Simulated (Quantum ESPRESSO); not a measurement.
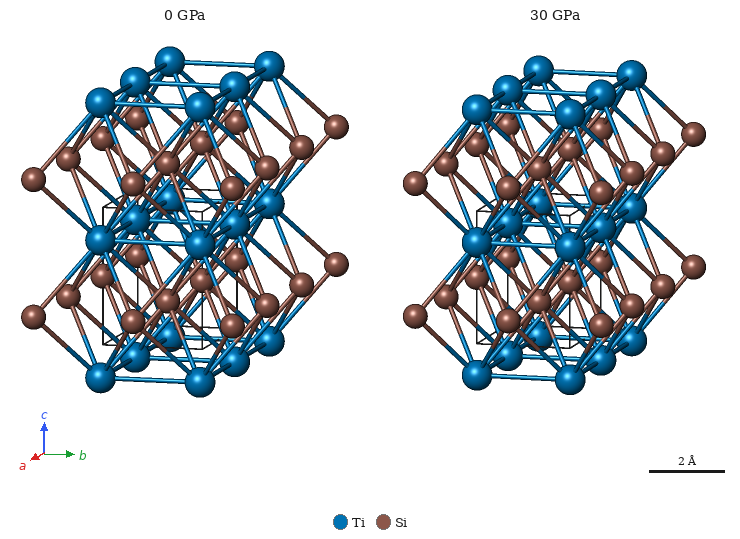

Solid TiSi (set up in Cmmm), relaxed (cell and atoms) at several target pressures. The picture shows the first and the last member. A ball-and-stick model of the cell of the calculation, repeated 3 × 2 × 2 with one cell outlined, seen slightly off an axis.

Computed with Quantum ESPRESSO 7.5: PBEsol, GBRV 1.5 PBEsol. Set-up: plane-wave cutoff 707.5 eV; k-point mesh 10 × 10 × 7; occupations fermi-dirac; smearing width 0.05 eV; no spin polarisation.

```json
{"pressure (GPa)": "0", "volume (Å³/atom)": "14.128", "a (Å)": "2.740", "c (Å)": "3.802"}
{"pressure (GPa)": "2", "volume (Å³/atom)": "13.922", "a (Å)": "2.722", "c (Å)": "3.793"}
{"pressure (GPa)": "5", "volume (Å³/atom)": "13.649", "a (Å)": "2.699", "c (Å)": "3.778"}
{"pressure (GPa)": "10", "volume (Å³/atom)": "13.263", "a (Å)": "2.669", "c (Å)": "3.752"}
{"pressure (GPa)": "20", "volume (Å³/atom)": "?", "a (Å)": "?", "c (Å)": "?"}
{"pressure (GPa)": "30", "volume (Å³/atom)": "12.107", "a (Å)": "2.576", "c (Å)": "3.669"}
```

Question: Estimate the missing row from the others, and compare with the calculation.

Answer: Murnaghan's form V = V₀(1 + B′P/B₀)^(−1/B′), with V₀ = 14.128 Å³ from the row at zero pressure, fits the other rows with B₀ = 136 GPa and B′ = 4.38 (largest miss 0.007 Å³). At 20 GPa it gives 14.128 × (1 + 4.38 × 20/136)^(−1/4.38) = 12.612 Å³ per atom. The calculation gives 12.631 Å³/atom (a = 2.619 Å, c = 3.706 Å). The estimate is 0.019 Å³/atom too low. From the first member to the last: Ti–Ti 2.740 → 2.576 Å, Si–Ti 2.811 → 2.650 Å, Si–Ti 2.614 → 2.518 Å.

The whole series:

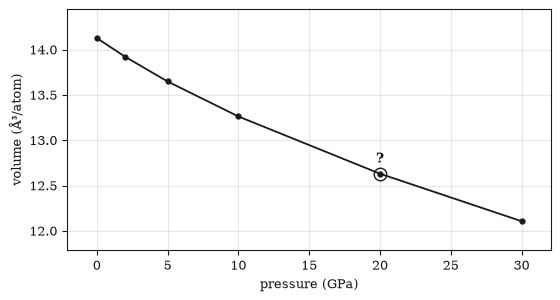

Whether another phase lies lower wasn't checked.

Cost: 6 timed runs behind this (PBEsol cell relaxation; inputs of 2 atoms) needed 2 to 2.1 min of wall time each (median 2.1 min), on 2 MPI ranks of Arm Neoverse V2. Launch command: `OMP_NUM_THREADS=1 mpirun -n 2 pw.x -nk 2 -in pw.in > pw.out`. The hosts were shared with other jobs.
